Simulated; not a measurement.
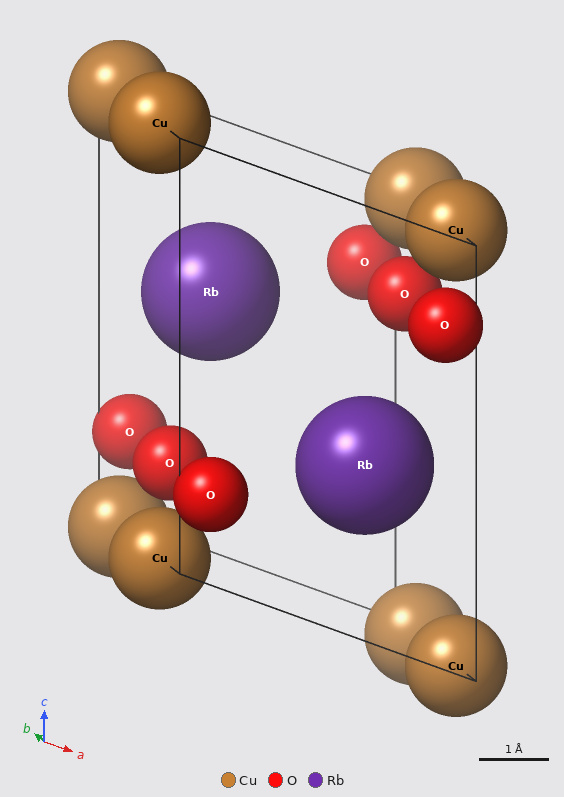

Drawn in the spheres-only manner and seen slightly off an axis. The frame is the cell (the run's own, in a reduced setting); atoms at its boundary are shown with their periodic copies.

```xyz
8
Lattice="4.7527 0.0000 0.0000 0.0000 0.0000 5.3989 -2.3763 -5.9756 0.0000" Properties=species:S:1:pos:R:3 pbc="T T T"
Cu    0.0000    0.0000    1.3497
Cu    0.0000    0.0000    4.0492
O     2.3763   -4.7327    0.0000
O     0.0000   -1.2429    2.6995
O     0.0000   -1.2429    0.0000
O     2.3763   -4.7327    2.6995
Rb    2.3763   -2.2946    1.3497
Rb    0.0000   -3.6810    4.0492
```

The numbers come from DFT, PAW plane waves, PBE+U, using a plane-wave cutoff of 420 eV, k-points about 0.36 Å⁻¹ apart, Fermi-Dirac smearing of 0.1 eV, U_eff = 3.19 eV on Cu d, collinear spins.

> How are the electrons shared out in a Bader analysis?

Rb +0.85 e; Cu +1.11 e; O -0.98 e.

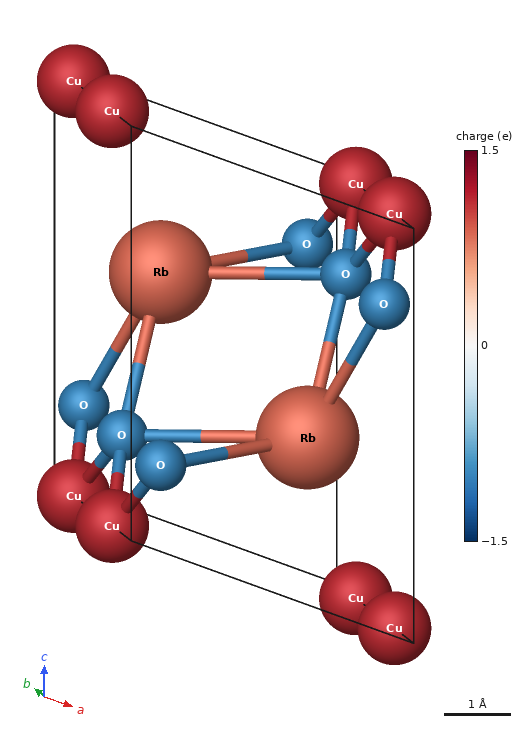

The atoms coloured by those charges.

The picture shows a structure as deposited in the Crystallography Open Database, scaled to 98.3 % of the listed volume; the geometry isn't optimised. It was run through an electronic-structure code as a DFT input.

The run behind this (8 atoms in its input) took 97 s (wall time) on one thread (processor not recorded). The program was a development build.
